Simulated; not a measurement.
**Pd₁₆H: single-point calculation (part 1 of 2)**

System: Pd₁₆H (defect cell, 17 atoms in the cell).
Method: DFT, PBEsol, plane waves, PAW, no spin polarisation.

The structure derives from a Materials Project entry.

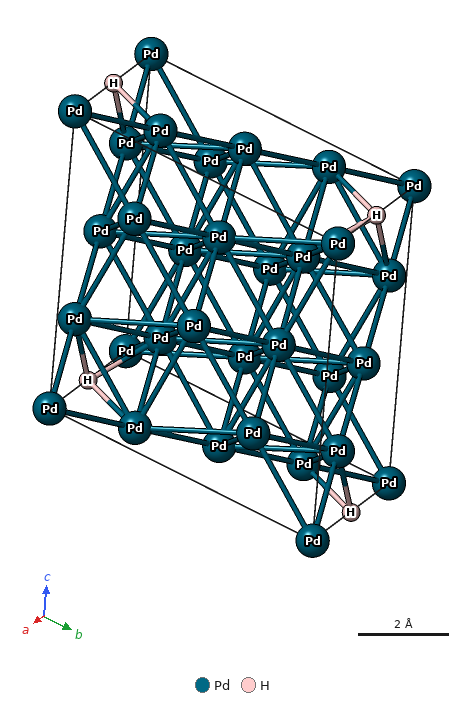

**Figure 1.** The structure (ball-and-stick view of the cell of the calculation, seen slightly off an axis). Near neighbours in the crystal (not all of them lie inside the picture): Pd has 12 Pd at 2.72 to 2.74 Å; Pd has 1 H at 1.95 to 1.98 Å and 12 Pd at 2.72 to 2.78 Å; H has 6 Pd at 1.95 to 1.98 Å.

### Key numbers

| quantity | value |
| --- | --- |
| outcome | converged |
| electrons treated | 289 |
| free energy | −110522.3514 eV |
| Fermi energy | 20.197 eV |
| gap on the k-point mesh | none (metallic) |
| largest force (length of the vector) | 0.009 eV/Å |
| hardware | 4 threads of Intel Xeon (Granite Rapids), 192 GiB of memory available, shared host |
| wall time | 26 s (CPU time 99 s) |
| peak memory | 1.6 GiB |

### Remarks

Settings noted for this run: scf.mixing.algorithm set to msr1; scf.mixing.beta set to 0.9; scf.mixing.ndim set to 2.

### Input
```yaml
crystal:
  lattice:
    - [3.8750461852, 3.8750461852, 3.8750461852]
    - [3.8750461852, -3.8750461852, -3.8750461852]
    - [-3.8750461852, 3.8750461852, -3.8750461852]
  atoms:
    - { symbol: Pd, position: [0.0006848318, 0.7509249963, 0.2497139817] }
    - { symbol: Pd, position: [0.2476226675, 0.7478480967, -0.0002596217] }
    - { symbol: Pd, position: [0.0006660003, 0.5009027568, 0.4997348473] }
    - { symbol: Pd, position: [0.5006188616, 0.7477024905, 0.7465986078] }
    - { symbol: Pd, position: [0.2506856398, 0.5009291046, 0.2497194695] }
    - { symbol: Pd, position: [0.7506610499, 0.7509054491, 0.4997185347] }
    - { symbol: Pd, position: [0.5006583497, 0.5009056624, -0.0002724894] }
    - { symbol: Pd, position: [0.000684863, 0.2509347236, 0.7497236736] }
    - { symbol: Pd, position: [0.2506599038, 0.2509044723, 0.499718385] }
    - { symbol: Pd, position: [0.7506968356, 0.5009295972, 0.7497301676] }
    - { symbol: Pd, position: [0.0006662139, 0.0008952483, -0.0002726412] }
    - { symbol: Pd, position: [0.5006188838, 0.2539816243, 0.2528776652] }
    - { symbol: Pd, position: [0.7538717027, 0.2540975977, -0.000260147] }
    - { symbol: Pd, position: [0.2474483426, 0.0008441663, 0.7465700117] }
    - { symbol: Pd, position: [0.5006583291, 0.0008949356, 0.4997166149] }
    - { symbol: Pd, position: [0.7537256398, 0.0008447058, 0.2528467162] }
    - { symbol: H, position: [0.5020126464, 0.0026659677, -0.0007521793] }
basis:
  ecutwfc: 420
  xc_grid: 2
kpoints:
  mp_grid: { grid: [4, 4, 4], shift: [0.5, 0.5, 0.5] }
hamiltonian:
  xc: pbesol
scf:
  occupations: { method: gaussian, width: 0.1 }
  mixing: { algorithm: msr1, beta: 0.9, ndim: 2 }
output:
  forces: true
  eigenvalues: true
```

Launched with:
```bash
dft run input.yaml --threads 4 --pin off --max-ram 10240MiB --backend cpu --events-out ev --progress --plain --runs-dir out
```

### Output
```
Engine: dft, x86_64-unknown-linux-gnu
Pseudopotentials: kind: paw
Pseudopotential: Pd, paw, valence charge 18, recommended cutoff 420 eV (normal), Pd.paw
Pseudopotential: H, paw, valence charge 1, recommended cutoff 420 eV (normal), H.paw
Functional definition: PBEsol
  exchange = pbesol_x
  correlation = pbesol_c
Crystal: 17 atoms, lattice volume = 232.751 Å³
Basis set: ecut = 420 eV, 4537 PW (Γ), exchange–correlation on 90×90×90 points (8 copies of the dense FFT grid, shifted against one another)
Bands: 174, of which v1, the nominal top of the filled ones, is band 145 counted from 1 (144 counted from 0)
Symmetry: 1 space group operations
Space group: P1 (ITA 1), of the structure as read, at distance tolerance 6.2e-5 Å
k-points: 32 of 64 (time reversal used)
Non-local potential: Pd, projectors of the file, l = 0: 2, l = 1: 2, l = 2: 2, l = 3: 1
Non-local potential: H, projectors of the file, l = 0: 2, l = 1: 1
PAW form: soft (Blöchl's): semilocal exchange-correlation on the pseudo side does not see the compensation charge
PAW frozen core: Pd, regenerated for the run's functional, and the local potential with it (the file was generated under x = pbe(κ = 0.804, μ = 0.2195149727645171), c = pbe(β = 0.06672455060314922))
PAW one-centre angular grid: Pd, 590 points (default); XC on 64 Gauss nodes
PAW one-centre angular grid: H, 110 points (default); XC on 64 Gauss nodes
Initial density: superposition of atomic densities (neutral atoms: chi_scale 0, normalization atom), corrected by the library's trained network
Initial wavefunctions: pseudopotential atomic-orbital guess
Functional: x = pbesol(κ = 0.804, μ = 0.12345679012345678), c = pbesol(β = 0.046)
SCF iter   1: F=—  HF=-110522.393651 eV  |F-HF|=—  |Δ(HF+E_count)|=         —  Δρ=9.45e-3  dr2=1.61e-1  ethr=1.77e-3  ⟨swp⟩=5.0  Hψ=19588  notcnv=0  defer=293
preconditioner: auto → Kerker (q_TF=auto, 2.829 Å⁻¹)  [metal: Δε(μ)=0.040 eV  Ē_g=8.857 eV  σ=0.100 eV  W_gap=0.22  n_scr=86 (ndim 2)  ℏωp=30.9 eV  f_vac=0.000  D(μ)=39.06/eV (n_scr^D=674)]
SCF iter   2: F=—  HF=-110522.361424 eV  |F-HF|=—  |Δ(HF+E_count)|=   3.22e-2  Δρ=5.12e-3  dr2=6.28e-2  ethr=5.57e-5  ⟨swp⟩=2.0  Hψ=10281  notcnv=0  defer=602
SCF iter   3: F=—  HF=-110522.354588 eV  |F-HF|=—  |Δ(HF+E_count)|=   6.84e-3  Δρ=3.25e-3  dr2=3.36e-2  ethr=2.17e-5  ⟨swp⟩=2.0  Hψ=7952  notcnv=0  defer=602
SCF iter   4: F=—  HF=-110522.352035 eV  |F-HF|=—  |Δ(HF+E_count)|=   2.55e-3  Δρ=1.04e-3  dr2=3.51e-3  ethr=1.16e-5  ⟨swp⟩=2.4  Hψ=6438  notcnv=0  defer=602
SCF iter   5: F=—  HF=-110522.351782 eV  |F-HF|=—  |Δ(HF+E_count)|=   2.54e-4  Δρ=4.03e-4  dr2=6.64e-4  ethr=1.22e-6  ⟨swp⟩=1.0  Hψ=4928  notcnv=0  defer=602
SCF iter   6: F=—  HF=-110522.351792 eV  |F-HF|=—  |Δ(HF+E_count)|=   1.01e-5  Δρ=4.08e-4  dr2=5.59e-4  ethr=2.30e-7  ⟨swp⟩=2.1  Hψ=6633  notcnv=0  defer=602
SCF iter   7: F=—  HF=-110522.351757 eV  |F-HF|=—  |Δ(HF+E_count)|=   3.41e-5  Δρ=1.62e-4  dr2=9.59e-5  ethr=1.93e-7  ⟨swp⟩=2.3  Hψ=5965  notcnv=0  defer=602
SCF iter   8: F=—  HF=-110522.351364 eV  |F-HF|=—  |Δ(HF+E_count)|=   3.94e-4  Δρ=8.47e-5  dr2=3.40e-5  ethr=3.32e-8  ⟨swp⟩=2.0  Hψ=5548  notcnv=0  defer=602
SCF iter   9: F=—  HF=-110522.351362 eV  |F-HF|=—  |Δ(HF+E_count)|=   2.37e-6  Δρ=5.69e-5  dr2=1.13e-5  ethr=1.18e-8  ⟨swp⟩=1.9  Hψ=4956  notcnv=0  defer=602
SCF iter  10: F=—  HF=-110522.351360 eV  |F-HF|=—  |Δ(HF+E_count)|=   1.19e-6  Δρ=3.97e-5  dr2=8.29e-6  ethr=3.91e-9  ⟨swp⟩=2.4  Hψ=6440  notcnv=0  defer=602
SCF iter  11: F=—  HF=-110522.351360 eV  |F-HF|=—  |Δ(HF+E_count)|=   5.79e-7  Δρ=3.42e-5  dr2=3.89e-6  ethr=2.87e-9  ⟨swp⟩=2.0  Hψ=7365  notcnv=0  defer=602
SCF iter  12: F=—  HF=-110522.351359 eV  |F-HF|=—  |Δ(HF+E_count)|=   2.94e-7  Δρ=2.65e-5  dr2=3.23e-6  ethr=1.35e-9  ⟨swp⟩=2.0  Hψ=7493  notcnv=0  defer=602
SCF iter  13: F=—  HF=-110522.351359 eV  |F-HF|=—  |Δ(HF+E_count)|=   2.28e-7  Δρ=1.22e-5  dr2=7.14e-7  ethr=1.12e-9  ⟨swp⟩=1.0  Hψ=4928  notcnv=0  defer=602
SCF iter  14: F=—  HF=-110522.351359 eV  |F-HF|=—  |Δ(HF+E_count)|=   7.21e-8  Δρ=1.30e-5  dr2=6.70e-7  ethr=2.47e-10  ⟨swp⟩=2.0  Hψ=7487  notcnv=0  defer=602
SCF iter  15: F=—  HF=-110522.351359 eV  |F-HF|=—  |Δ(HF+E_count)|=   1.20e-8  Δρ=1.41e-5  dr2=6.59e-7  ethr=2.32e-10  ⟨swp⟩=2.0  Hψ=7016  notcnv=0  defer=602
SCF iter  16: F=-110522.351359 eV  HF=-110522.351359 eV  |F-HF|=4.84e-8  |Δ(HF+E_count)|=   5.38e-8  Δρ=3.57e-6  dr2=6.13e-8  ethr=3.46e-11  ⟨swp⟩=6.9  Hψ=22065  notcnv=0
SCF 1 converged in 16 iterations: F = -110522.351359 eV  dr2 = 6.13e-8
  greatest PAW one-centre occupation: 0.999 electrons in one spin orbital (limit 2), on the Pd atom at site 12 (counted from 0), in its partial waves of l = 0
```

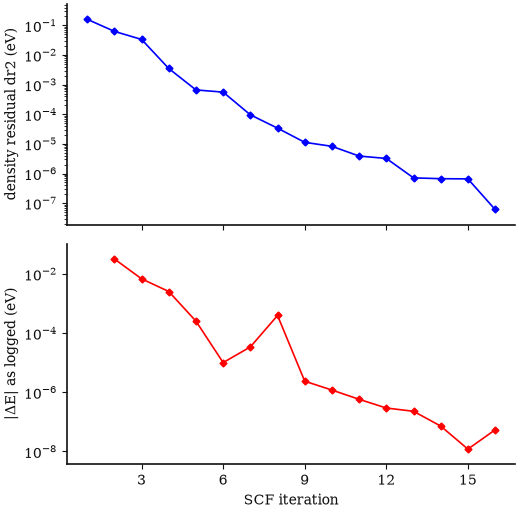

**Figure 2.** Convergence of the self-consistent field: density residual dr2 and size of the energy change against the SCF iteration. The residual falls at every step.

```
SCF converged after 16 iterations
Free energy (F): -110522.351359 eV
Harris-Foulkes:  -110522.351359 eV  (|F-HF|=4.84e-8)
Internal energy: -110522.160035 eV  (E = F + TS)
E sigma→0 (E₀):  -110522.255697 eV
Entropy (-TS):   -0.191324 eV (-11.254 meV/atom)
Fermi energy:    20.197230 eV
--- Per-component energies (eV) ---
  E_band       = -2091.647177
  E_kinetic    = 8237.832602
  E_local      = -27590.856069  (includes V_loc(G=0)·N_el)
  E_nonlocal   = 3510.029153
  E_hartree    = 11211.191020
  E_xc         = -2696.429461
  E_vxc        = -3396.589312  (∫ρ·V_xc dr)
  E_paw        = -58958.201425  (= ΣΔE_a)
  E_vpaw       = -5274.450532  (= ΣTr[D̂ρ^β])
  E_aug_tail   = 0.003059  (compensation charges beyond the density's cutoff)
  E_ewald      = -44240.569299
  E_core_change = 4.840386  (= ΣΔE_core)
  E_smearing   = -0.191324  (= −TS)
  E_closure    = -0.000000  (closes the sum)
  Σ components = -110522.351359   (vs F -110522.351359, Δ=0.00e0)
--- Forces (eV/Å), atoms counted from 1 ---
  atom   1  Pd     0.00033120    -0.00011058    -0.00018185
  atom   2  Pd     0.00043172    -0.00017015     0.00001107
  atom   3  Pd     0.00042226    -0.00012773     0.00002847
  atom   4  Pd     0.00096198    -0.00015216    -0.00065575
  atom   5  Pd     0.00033854     0.00005694     0.00000776
  atom   6  Pd     0.00035771    -0.00012058     0.00000703
  atom   7  Pd     0.00056528    -0.00022306    -0.00010647
  atom   8  Pd     0.00033021    -0.00011081     0.00020509
  atom   9  Pd     0.00040576    -0.00009933     0.00000867
  atom  10  Pd     0.00032467    -0.00037873     0.00000795
  atom  11  Pd     0.00043221    -0.00011826    -0.00000418
  atom  12  Pd     0.00096240    -0.00015059     0.00067142
  atom  13  Pd     0.00078297    -0.00010708     0.00000725
  atom  14  Pd     0.00094644     0.00049962     0.00001072
  atom  15  Pd     0.00057688    -0.00023416     0.00013259
  atom  16  Pd     0.00096392    -0.00071997     0.00000927
  atom  17  H     -0.00913231     0.00226648    -0.00015928
  max |Σ_I F_I| component: 1.83e-6 eV/Å
--- Band table (eV; the first three rows and the last of 32) ---
```
